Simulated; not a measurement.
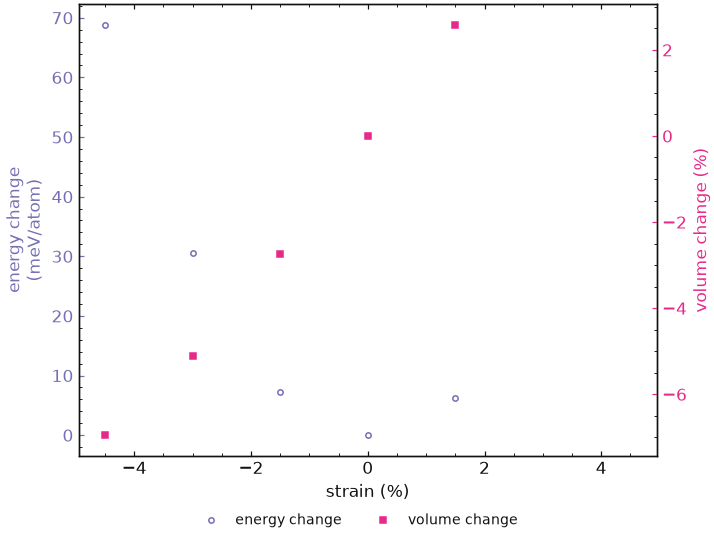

The picture above shows the energy change and volume change against strain for BiTe, space group Fm-3m (No. 225).

Cell as given: a = 4.521 Å, b = 4.521 Å, c = 6.394 Å, α = 90.00°, β = 90.00°, γ = 90.00°; 4 atoms.

How it was computed, with an electronic-structure code: energy, stress and cell of a relaxed crystal along a series of strains, atoms and what the cell freedom names relaxed within the symmetry; plane waves with PAW datasets, Γ-centred k mesh; energies extrapolated to zero smearing. Level: PBEsol, no spin polarisation.

wave cutoff 420 eV; k mesh 12×12×8; occupations Gaussian; smearing width 0.1 eV; strain kind biaxial in the ab plane; cell freedom length and tilt of c free.

The points at strain 3.0 % and 4.5 % are left out of the plot. What values does the calculation give there?

```
strain (%)  energy change (meV/atom)  volume change (%)
       3.0                     23.11               5.18
       4.5                     48.35               7.71
```

Time and hardware: 7 timed runs behind this (inputs of 4 atoms) took 26 s to 6.7 min of wall time each (median 5.1 min), on one thread of Intel Xeon Platinum 8375C (Ice Lake) or Intel Xeon at 2.5 GHz (Skylake/Cascade Lake). The hosts were shared with other jobs. The program was a development build.
